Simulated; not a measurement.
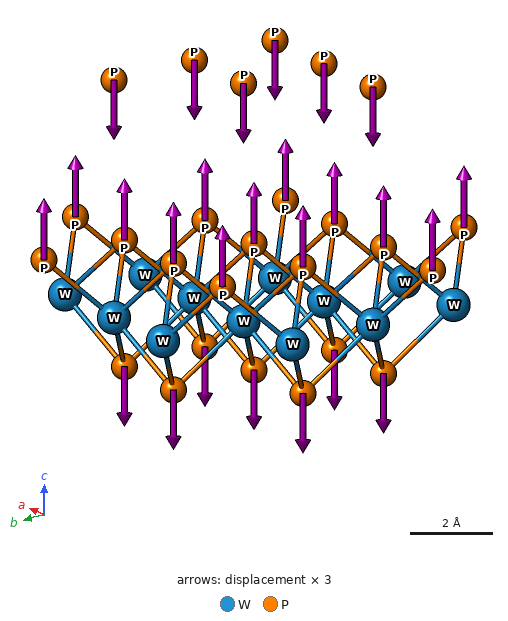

A relaxation of a crystal of P₂W (a generated structure, set up in R3m) (coarse preliminary run). The starting structure is drawn; purple arrows show the displacements (the part carried along by the change of the cell is left out), magnified 3 times.

The picture is a ball-and-stick view of the atoms within 5.8 Å of the atom that moves most (axes of the conventional cell (3 times the calculation's cell)), seen from a free direction. Lengths and directions refer to the drawn axes.

Case: S → P on all its sites, cell and atoms relaxed.

These are results of DFT PBE, scalar-relativistic, plane waves, PAW, not measurements. Set-up: plane-wave cutoff 420 eV; k-point mesh 6 × 6 × 6; occupations gaussian; smearing width 0.1 eV; no spin polarisation; cell and atoms relaxed; force threshold 0.05 eV/Å; at most 60 steps.

### Which element moves most?

Phosphorus: up to 0.52 Å, against 0.01 Å for tungsten.

### What did the optimiser do to the structure, and how much energy did it gain?

After 7 accepted moves (8 points after the start) the energy has fallen by 0.492 eV per cell of the calculation. Largest force component: 0.67 eV/Å at the start, 0.018 eV/Å at the end. The pressure goes from 2.32 to 0.28 GPa. At 1 point the geometry stayed and the basis and grid were re-selected for the new cell (energy shift of 1.6 meV per cell of the calculation at most each time). The atom that moves furthest relative to the cell is a P atom (0.52 Å along +c). Largest moves by element: P 0.52 Å, W 0.01 Å. The drawn cell changes as follows: a = b 3.211 → 3.079 Å (−4.1 %), c 22.584 → 17.350 Å (−23.2 %); the volume changes by −29.3 %. Among the contacts that change: P–P 4.741 → 2.932 Å, W–W 3.211 → 3.079 Å, P–W 2.437 → 2.492 Å, P–W 2.437 → 2.464 Å. Bond angles that change, for instance: P–W–P 81.0° → 88.3°, W–P–W 82.4° → 76.3°, P–W–P 82.4° → 76.3°. The space group stays R3m (No. 160). Cost: 24 s on 1 thread of Intel(R) Xeon(R) Platinum 8488C (Sapphire Rapids) (shared host), peak memory 0.43 GiB.
